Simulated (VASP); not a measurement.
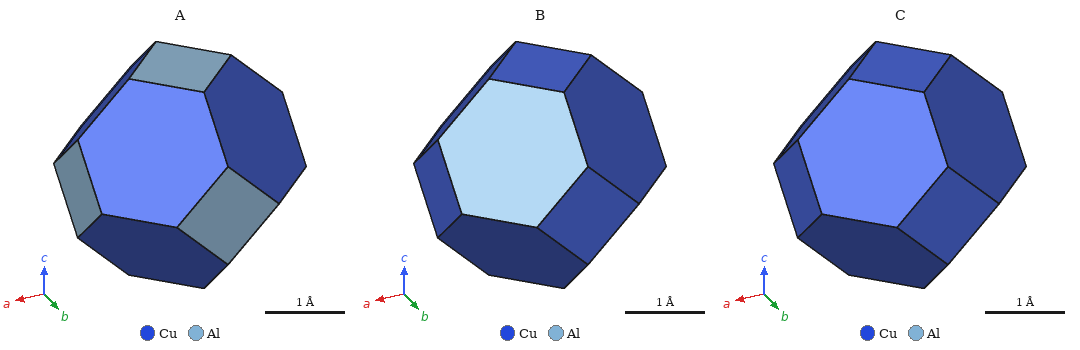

Computed Voronoi cells of the 3 sites of this structure, drawn to one scale and in one orientation; each face has the colour of the neighbour behind it.

AlCu3, space group Fm-3m (No. 225), a = 5.776 Å, b = 5.776 Å, c = 5.776 Å, α = 90.00°, β = 90.00°, γ = 90.00°

```tsv
site	Wyckoff	x	y	z
Cu1	8c	0.2500	0.2500	0.7500
Cu2	4b	0.5000	0.0000	0.0000
Al	4a	0.0000	0.0000	0.0000
```

Source: a cell listed in the Materials Project, as set up for an electronic-structure calculation.

Q: Which cell belongs to which site?

A: A is Cu2 (14 faces above 1 % of the solid angle, 12.0 Å³, mostly facing Cu); B is Cu1 (14 faces above 1 % of the solid angle, 12.0 Å³, mostly facing Cu); C is Al (14 faces above 1 % of the solid angle, 12.0 Å³, facing only Cu).

Time and hardware: the PBE single point behind this (4 atoms in its input) took 21 s on one MPI rank of Intel Xeon 6975P-C (Granite Rapids). Command: `mpirun -np 1 vasp_std > vasp.out`. The host was shared, so the time is rough.
